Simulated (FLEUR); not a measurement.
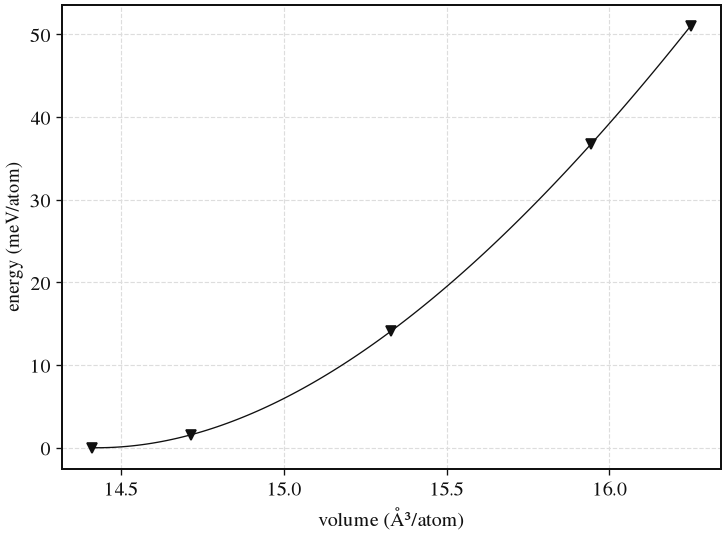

The picture above shows the energy against volume.

Computed with FLEUR MaX-R8.1 (later development tree): all-electron LAPW DFT, no spin polarisation; energies at scaled volumes of the given cell, shape and fractions fixed, counted from the fit's minimum, third-order Birch-Murnaghan fit. Level: r2SCAN.

For which of these solids was it computed?
A. Ti₃Al, P-6m2 (No. 187)
B. Bi, R-3m (No. 166)
C. Zn, P6_3/mmc (No. 194)

Answer. C, Zn: energy from 0.01 meV/atom to 51.04 meV/atom, V0 14.43 Å³/atom, B0 90.5 GPa. The others give: Bi, energy from 0.99 meV/atom to 43.61 meV/atom, V0 35.97 Å³/atom, B0 47.3 GPa; Ti₃Al, energy from 0.26 meV/atom to 25.11 meV/atom, V0 17.01 Å³/atom, B0 116 GPa.

For Bi, limits of the calculation: spin-orbit coupling left out, heavy elements; the atomic fractions, and in a volume scan the shape, are frozen while scaling, which makes layered, chain and framework solids too stiff.

For Ti₃Al, limits of the calculation: the atomic fractions, and in a volume scan the shape, are frozen while scaling, which makes layered, chain and framework solids too stiff.

For Zn, limits of the calculation: the fit and the printed pressures may not fully agree, or the minimum may lie near the end of the range; the atomic fractions, and in a volume scan the shape, are frozen while scaling, which makes layered, chain and framework solids too stiff.
